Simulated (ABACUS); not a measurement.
Run report: TiS₂, band-structure run

TiS₂ (P-3m1, 3 atoms in the cell), computed with Kohn-Sham DFT of a periodic cell, LDA, PseudoDojo NC SR 0.4.1 LDA stringent, no spin polarisation (ABACUS 3.10.1).

The structure derives from an entry of the Crystallography Open Database. It belongs to a series of runs on one base structure; here: bands on the converged density.

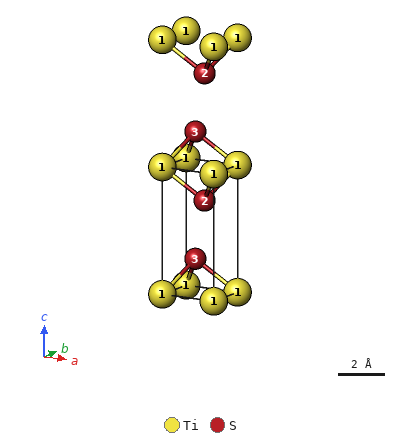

**Figure 1.** The structure (ball-and-stick view of the cell of the calculation, repeated 1 × 1 × 2, seen slightly off an axis; atoms are numbered from 1 in the order of the input). An atom can appear more than once, as a periodic image. Near neighbours in the periodic cell (some may lie outside the picture): Ti has 6 S at 2.43 Å; S has 3 Ti at 2.43 Å.

Input
```
INPUT_PARAMETERS
suffix              TiS2
calculation         nscf
basis_type          pw
pseudo_dir          ./
symmetry            -1
dft_functional      pz
ecutwfc             84.0
pseudo_rcut         7
nspin               1
nbands              22
ks_solver           dav
smearing_method     fd
smearing_sigma      0.00367493
scf_thr             1e-08
scf_nmax            100
mixing_type         broyden
mixing_beta         0.7
init_chg            file
pw_diag_thr         1e-07
out_band            1
kpar                4
```

File STRU
```
ATOMIC_SPECIES
Ti 47.8670 Ti.upf
S 32.0600 S.upf

LATTICE_CONSTANT
1.8897261246

LATTICE_VECTORS
3.4120000000 0.0000000000 0.0000000000
-1.7060000000 2.9548786777 0.0000000000
0.0000000000 0.0000000000 5.6950000000

ATOMIC_POSITIONS
Cartesian

Ti
0.0
1
0.0000000000 0.0000000000 0.0000000000 1 1 1

S
0.0
2
1.7060000002 0.9849595591 4.2712500000 1 1 1
-0.0000000002 1.9699191186 1.4237500000 1 1 1
```

File KPT
```
K_POINTS
12
Line
0.00000000 0.00000000 0.00000000 10 // G
0.50000000 0.00000000 0.00000000 10 // M
0.33333333 0.33333333 0.00000000 10 // K
0.00000000 0.00000000 0.00000000 10 // G
0.00000000 0.00000000 0.50000000 10 // A
0.50000000 0.00000000 0.50000000 10 // L
0.33333333 0.33333333 0.50000000 10 // H
0.00000000 0.00000000 0.50000000 1 // A
0.50000000 0.00000000 0.50000000 10 // L
0.50000000 0.00000000 0.00000000 1 // M
0.33333333 0.33333333 0.00000000 10 // K
0.33333333 0.33333333 0.50000000 1 // H
```

Run as:
```bash
OMP_NUM_THREADS=1 mpirun -np 4 abacus > log
```

The program's output
```
ABACUS v3.10.1

               Atomic-orbital Based Ab-initio Computation at UStc

 ------------------------------------------------------------------------------------

 READING GENERAL INFORMATION
                           global_out_dir = OUT.TiS2/
                           global_in_card = INPUT
                               pseudo_dir = ./
                              orbital_dir =
                                    DSIZE = 4
                                    GSIZE = 1

 READING UNITCELL INFORMATION
                                    ntype = 2
                  lattice constant (Bohr) = 1.88973
              lattice constant (Angstrom) = 1

 READING ATOM TYPE 1
                               atom label = Ti
                      L=0, number of zeta = 1
                      L=1, number of zeta = 1
                      L=2, number of zeta = 1
             number of atom for this type = 1

 READING ATOM TYPE 2
                               atom label = S
                      L=0, number of zeta = 1
                      L=1, number of zeta = 1
                      L=2, number of zeta = 1
             number of atom for this type = 2

                        TOTAL ATOM NUMBER = 3
CARTESIAN COORDINATES ( UNIT =       1.889726124600 Bohr ).
    atom                   x                   y                   z     mag                  vx                  vy                  vz
tauc_Ti1            0.0000000000        0.0000000000        0.0000000000  0.0000        0.0000000000        0.0000000000        0.0000000000
tauc_S1            1.7060000002        0.9849595591        4.2712500000  0.0000        0.0000000000        0.0000000000        0.0000000000
tauc_S2           -0.0000000002        1.9699191186        1.4237500000  0.0000        0.0000000000        0.0000000000        0.0000000000

                          Volume (Bohr^3) = 387.471
                             Volume (A^3) = 57.4172

 Lattice vectors: (Cartesian coordinate: in unit of a_0)
               +3.412                  +0                  +0
               -1.706            +2.95488                  +0
                   +0                  +0              +5.695
 Reciprocal vectors: (Cartesian coordinate: in unit of 2 pi/a_0)
            +0.293083           +0.169212                  -0
                   -0           +0.338423                  -0
                   +0                  -0           +0.175593
 The esolver type has been set to : ksdft_pw

                PAO radial cut off (Bohr) = 7

 Read in pseudopotential file is Ti.upf
                     pseudopotential type = NC
          exchange-correlation functional = SLAPWNOGXNOGC
                 nonlocal core correction = 1
                        valence electrons = 12
                                     lmax = 2
                           number of zeta = 4
                     number of projectors = 6
                           L of projector = 0
                           L of projector = 0
                           L of projector = 1
                           L of projector = 1
                           L of projector = 2
                           L of projector = 2
 XC functional updated to : pz
          exchange-correlation functional = PZ
                PAO radial cut off (Bohr) = 7

 Read in pseudopotential file is S.upf
                     pseudopotential type = NC
          exchange-correlation functional = SLAPWNOGXNOGC
                 nonlocal core correction = 1
                        valence electrons = 6
                                     lmax = 2
                           number of zeta = 2
                     number of projectors = 6
                           L of projector = 0
                           L of projector = 0
                           L of projector = 1
                           L of projector = 1
                           L of projector = 2
                           L of projector = 2
 XC functional updated to : pz
          exchange-correlation functional = PZ
     initial pseudo atomic orbital number = 18

 SETUP THE ELECTRONS NUMBER
            electron number of element Ti = 12
      total electron number of element Ti = 12
             electron number of element S = 6
       total electron number of element S = 12
            AUTOSET number of electrons:  = 24
                           occupied bands = 12
                                   NBANDS = 22
                                   NLOCAL = 27

%%%%%%%%%%%%%%%%%%%%%%%%%%%%%%%%%%%%%%%%%%%%%%%%%%%%%%%%%%%%%%%%%%%%%%%%%%%%%%%%%%%%%%%%%%%%%%%%%%%%%%%%%%
 Warning: the number of valence electrons in pseudopotential > 4 for Ti: [Ar] 3d2 4s2
 Pseudopotentials with additional electrons can yield (more) accurate outcomes, but may be less efficient.
 If you're confident that your chosen pseudopotential is appropriate, you can safely ignore this warning.
%%%%%%%%%%%%%%%%%%%%%%%%%%%%%%%%%%%%%%%%%%%%%%%%%%%%%%%%%%%%%%%%%%%%%%%%%%%%%%%%%%%%%%%%%%%%%%%%%%%%%%%%%%

 SETUP THE PLANE WAVE BASIS
 energy cutoff for charge/potential (unit:Ry) = 336
            fft grid for charge/potential = [ 40, 40, 64 ]
                        fft grid division = [ 1, 1, 1 ]
        big fft grid for charge/potential = [ 40, 40, 64 ]
                                     nbxx = 102400
                                     nrxx = 102400

 SETUP PLANE WAVES FOR CHARGE/POTENTIAL
                    number of plane waves = 40293
                         number of sticks = 955

 PARALLEL PW FOR CHARGE/POTENTIAL
     PROC   COLUMNS(POT)             PW
        1            955          40293
 --------------- sum -------------------
        1            955          40293
                            number of |g| = 1894
                                  max |g| = 30.3799
                                  min |g| = 0

----------- Double Check Mixing Parameters Begin ------------
mixing_type: broyden
mixing_beta: 0.7
mixing_gg0: 1
mixing_gg0_min: 0.1
mixing_ndim: 8
----------- Double Check Mixing Parameters End ------------

 SETUP K-POINTS
                                    nspin = 1
                                   nkstot = 93
K-POINTS DIRECT COORDINATES
 KPOINTS    DIRECT_X    DIRECT_Y    DIRECT_Z  WEIGHT
       1  0.00000000  0.00000000  0.00000000  1.0000
       2  0.05000000  0.00000000  0.00000000  1.0000
       3  0.10000000  0.00000000  0.00000000  1.0000
       4  0.15000000  0.00000000  0.00000000  1.0000
       5  0.20000000  0.00000000  0.00000000  1.0000
       6  0.25000000  0.00000000  0.00000000  1.0000
       7  0.30000000  0.00000000  0.00000000  1.0000
       8  0.35000000  0.00000000  0.00000000  1.0000
       9  0.40000000  0.00000000  0.00000000  1.0000
      10  0.45000000  0.00000000  0.00000000  1.0000
      11  0.50000000  0.00000000  0.00000000  1.0000
      12  0.48333333  0.03333333  0.00000000  1.0000
      13  0.46666667  0.06666667  0.00000000  1.0000
      14  0.45000000  0.10000000  0.00000000  1.0000
      15  0.43333333  0.13333333  0.00000000  1.0000
      16  0.41666666  0.16666666  0.00000000  1.0000
      17  0.40000000  0.20000000  0.00000000  1.0000
      18  0.38333333  0.23333333  0.00000000  1.0000
      19  0.36666666  0.26666666  0.00000000  1.0000
      20  0.35000000  0.30000000  0.00000000  1.0000
      21  0.33333333  0.33333333  0.00000000  1.0000
      22  0.30000000  0.30000000  0.00000000  1.0000
      23  0.26666666  0.26666666  0.00000000  1.0000
      24  0.23333333  0.23333333  0.00000000  1.0000
      25  0.20000000  0.20000000  0.00000000  1.0000
      26  0.16666666  0.16666666  0.00000000  1.0000
      27  0.13333333  0.13333333  0.00000000  1.0000
      28  0.10000000  0.10000000  0.00000000  1.0000
      29  0.06666667  0.06666667  0.00000000  1.0000
      30  0.03333333  0.03333333  0.00000000  1.0000
[... 63 further k points ...]

           k-point number in this process = 24
       minimum distributed K point number = 23

[... K-POINTS CARTESIAN COORDINATES: 24 rows ...]

[... K-POINTS DIRECT COORDINATES: 24 rows ...]

 SETUP PLANE WAVES FOR WAVE FUNCTIONS
     energy cutoff for wavefunc (unit:Ry) = 84
              fft grid for wave functions = [ 40, 40, 64 ]
                    number of plane waves = 6195
                         number of sticks = 283

 PARALLEL PW FOR WAVE FUNCTIONS
     PROC   COLUMNS(POT)             PW
        1            283           6195
 --------------- sum -------------------
        1            283           6195

 SETUP NONLOCAL PSEUDOPOTENTIALS IN PLANE WAVE BASIS
 Ti non-local projectors:
 projector 1 L=0
 projector 2 L=0
 projector 3 L=1
 projector 4 L=1
 projector 5 L=2
 projector 6 L=2
 S non-local projectors:
 projector 1 L=0
 projector 2 L=0
 projector 3 L=1
 projector 4 L=1
 projector 5 L=2
 projector 6 L=2
      TOTAL NUMBER OF NONLOCAL PROJECTORS = 54

 Init Non-Local PseudoPotential table :
 Init Non-Local-Pseudopotential done.

                                     npwx = 5077

 Make real space PAO into reciprocal space.
       max mesh points in Pseudopotential = 701
     dq(describe PAO in reciprocal space) = 0.01
                                    max q = 1104

 number of pseudo atomic orbitals for Ti is 4
WARNING: norm of atomic wavefunction # 3 of atomic type Ti is 0.999558, renormalized
WARNING: norm of atomic wavefunction # 4 of atomic type Ti is 0.991186, renormalized

 number of pseudo atomic orbitals for S is 2
WARNING: norm of atomic wavefunction # 1 of atomic type S is 0.999996, renormalized
WARNING: norm of atomic wavefunction # 2 of atomic type S is 0.999712, renormalized

 -------------------------------------------
 NONSELF-CONSISTENT
 -------------------------------------------
                                 init_chg = file
 try to read charge from file
 Read in the charge density: OUT.TiS2//TiS2-CHARGE-DENSITY.restart

 PW ALGORITHM --------------- ION=   1  ELEC=   1--------------------------------

 k(1/93) Iter steps (avg)=15 threshold=1e-07

 k(2/93) Iter steps (avg)=17 threshold=1e-07
 k(3/93) Iter steps (avg)=20 threshold=1e-07
 k(4/93) Iter steps (avg)=19 threshold=1e-07
 k(5/93) Iter steps (avg)=18 threshold=1e-07
 k(6/93) Iter steps (avg)=18 threshold=1e-07
 k(7/93) Iter steps (avg)=16 threshold=1e-07
 k(8/93) Iter steps (avg)=17 threshold=1e-07
 k(9/93) Iter steps (avg)=17 threshold=1e-07
 k(10/93) Iter steps (avg)=15 threshold=1e-07
 k(11/93) Iter steps (avg)=14 threshold=1e-07
 k(12/93) Iter steps (avg)=15 threshold=1e-07
 k(13/93) Iter steps (avg)=15 threshold=1e-07
 k(14/93) Iter steps (avg)=16 threshold=1e-07
 k(15/93) Iter steps (avg)=15 threshold=1e-07
 k(16/93) Iter steps (avg)=15 threshold=1e-07
 k(17/93) Iter steps (avg)=15 threshold=1e-07
 k(18/93) Iter steps (avg)=16 threshold=1e-07
 k(19/93) Iter steps (avg)=18 threshold=1e-07
 k(20/93) Iter steps (avg)=19 threshold=1e-07
 k(21/93) Iter steps (avg)=16 threshold=1e-07
 k(22/93) Iter steps (avg)=16 threshold=1e-07
 k(23/93) Iter steps (avg)=15 threshold=1e-07
 k(24/93) Iter steps (avg)=15 threshold=1e-07
[... levels at 24 k points of this process ...]

 Density error is 0.00000000000
                          Error Threshold = 1.00000000000e-07
----------------------------------------------------------
     Energy           Rydberg                 eV
----------------------------------------------------------
 E_KohnSham     -163.1596274659      -2219.9006170930
 E_KS(sigma->0) -163.1586601071      -2219.8874555025
 E_Harris       -163.1596274659      -2219.9006170930
 E_band         -15.8788490092       -216.0428242063
 E_one_elec     -77.9550776572       -1060.6332441699
 E_Hartree      46.7556231604        636.1428885227
 E_xc           -29.8611635948       -406.2819737994
 E_Ewald        -102.0970746569      -1389.1019644655
 E_entropy(-TS) -0.0019347174        -0.0263231810
 E_descf        0.0000000000         0.0000000000
 E_exx          0.0000000000         0.0000000000
 E_Fermi        0.5617264881         7.6426809553
----------------------------------------------------------

 charge density convergence is achieved
 final etot is -2219.9006171 eV
 EFERMI = 7.6426809553 eV

 STATE ENERGY(eV) AND OCCUPATIONS    NSPIN == 1
 1/24 kpoint (Cartesian) = 0.0000 0.0000 0.0000 (5071 pws)
       1       -49.4370      0.0215054
       2       -25.9869      0.0215054
       3       -25.9420      0.0215054
       4       -25.9420      0.0215054
       5       -6.12376      0.0215054
       6       -4.41487      0.0215054
       7        2.20076      0.0215054
       8        4.82713      0.0215054
       9        4.82713      0.0215054
      10        7.58436      0.0163980
      11        7.68106     0.00681695
      12        7.68106     0.00681694
      13        8.03323    8.71257e-06
      14        8.03323    8.71256e-06
      15        8.42552    3.41129e-09
      16        11.0479    5.69495e-32
      17        11.0479    5.69493e-32
      18        13.5035    2.66790e-53
      19        14.1690    4.42355e-59
      20        17.0445    4.66795e-84
      21        17.0445    4.66795e-84
      22        18.8748        0.00000

 2/24 kpoint (Cartesian) = 0.014654 0.0084606 0.0000 (5077 pws)
       1       -49.4367      0.0215054
       2       -25.9863      0.0215054
       3       -25.9453      0.0215054
       4       -25.9427      0.0215054
       5       -6.09379      0.0215054
       6       -4.40853      0.0215054
       7        2.23799      0.0215054
       8        4.76773      0.0215054
       9        4.83839      0.0215054
      10        7.34241      0.0214525
      11        7.46748      0.0208775
      12        7.58974      0.0159668
      13        8.15487    7.65163e-07
      14        8.23467    1.55098e-07
      15        8.48909    9.56521e-10
      16        10.9650    2.98796e-31
      17        11.0340    7.52093e-32
      18        13.7014    5.09686e-55
      19        14.3055    2.88371e-60
      20        16.9698    2.07921e-83
      21        17.1524    5.39467e-85
      22        18.8881        0.00000

 3/24 kpoint (Cartesian) = 0.029308 0.016921 0.0000 (5073 pws)
       1       -49.4358      0.0215054
       2       -25.9844      0.0215054
       3       -25.9549      0.0215054
       4       -25.9449      0.0215054
       5       -6.00520      0.0215054
       6       -4.39020      0.0215054
       7        2.34842      0.0215054
       8        4.60975      0.0215054
       9        4.87010      0.0215054
      10        6.73960      0.0215054
      11        7.14850      0.0215043
      12        7.56854      0.0175268
      13        8.17913    4.70930e-07
      14        8.51378    5.83805e-10
      15        8.65325    3.58806e-11
      16        10.8170    5.76845e-30
      17        11.0048    1.34767e-31
      18        14.1718    4.18396e-59
      19        14.6786    1.65633e-63
      20        16.8007    6.12396e-82
      21        17.4624    1.09548e-87
      22        18.8723        0.00000

 4/24 kpoint (Cartesian) = 0.043962 0.025382 0.0000 (5062 pws)
       1       -49.4344      0.0215054
       2       -25.9815      0.0215054
       3       -25.9698      0.0215054
       4       -25.9483      0.0215054
       5       -5.86205      0.0215054
       6       -4.36195      0.0215054
       7        2.52807      0.0215054
       8        4.39599      0.0215054
       9        4.91594      0.0215054
      10        6.04383      0.0215054
      11        6.84176      0.0215054
      12        7.44475      0.0211026
      13        8.13057    1.24384e-06
      14        8.74583    5.63261e-12
      15        8.82492    1.15818e-12
      16        10.7507    2.17295e-29
      17        10.9897    1.82098e-31
      18        14.6774    1.69876e-63
      19        15.1836    6.81130e-68
      20        16.6850    6.19107e-81
      21        17.9292        0.00000
      22        18.1942        0.00000

 5/24 kpoint (Cartesian) = 0.058617 0.033842 0.0000 (5060 pws)
       1       -49.4327      0.0215054
       2       -25.9888      0.0215054
       3       -25.9776      0.0215054
       4       -25.9526      0.0215054
       5       -5.67136      0.0215054
       6       -4.32719      0.0215054
       7        2.76959      0.0215054
       8        4.16268      0.0215054
       9        4.96568      0.0215054
      10        5.32897      0.0215054
      11        6.57136      0.0215054
      12        7.17924      0.0215033
      13        8.05911    5.19209e-06
      14        8.90587    2.29423e-13
      15        8.98600    4.61941e-14
      16        10.8162    5.86118e-30
      17        11.0152    1.09540e-31
      18        14.9673    5.14370e-66
      19        15.6291    9.19488e-72
      20        16.8440    2.57659e-82
      21        17.2735    4.78733e-86
      22        18.2324        0.00000

 6/24 kpoint (Cartesian) = 0.073271 0.042303 0.0000 (5042 pws)
       1       -49.4307      0.0215054
       2       -26.0095      0.0215054
       3       -25.9735      0.0215054
       4       -25.9573      0.0215054
       5       -5.44358      0.0215054
       6       -4.29071      0.0215054
       7        3.06009      0.0215054
       8        3.91573      0.0215054
       9        4.67231      0.0215054
      10        5.00640      0.0215054
      11        6.35198      0.0215054
      12        6.80103      0.0215054
      13        7.98220    2.41562e-05
      14        8.99583    3.79543e-14
      15        9.13855    2.18561e-15
      16        10.9690    2.75656e-31
      17        11.0860    2.65738e-32
      18        14.9499    7.28848e-66
      19        15.7819    4.32872e-73
      20        16.4841    3.44537e-79
      21        17.3552    9.34049e-87
      22        18.0763        0.00000

[... levels at 18 further k points ...]

 --------------------------------------------
 !FINAL_ETOT_IS -2219.900617093005 eV
 --------------------------------------------

 Output bands in file: OUT.TiS2/BANDS_1.dat
```

Key numbers

| quantity | value |
| --- | --- |
| outcome | converged |
| space group (tolerance 0.01 Å) | P-3m1 (164) |
| electrons treated | 24 |
| hardware | 4 threads of Intel Xeon (Sapphire Rapids), 32 GiB of memory available, shared host |
| wall time | 32 s (CPU time 2.1 min) |
| peak memory | 0.56 GiB |
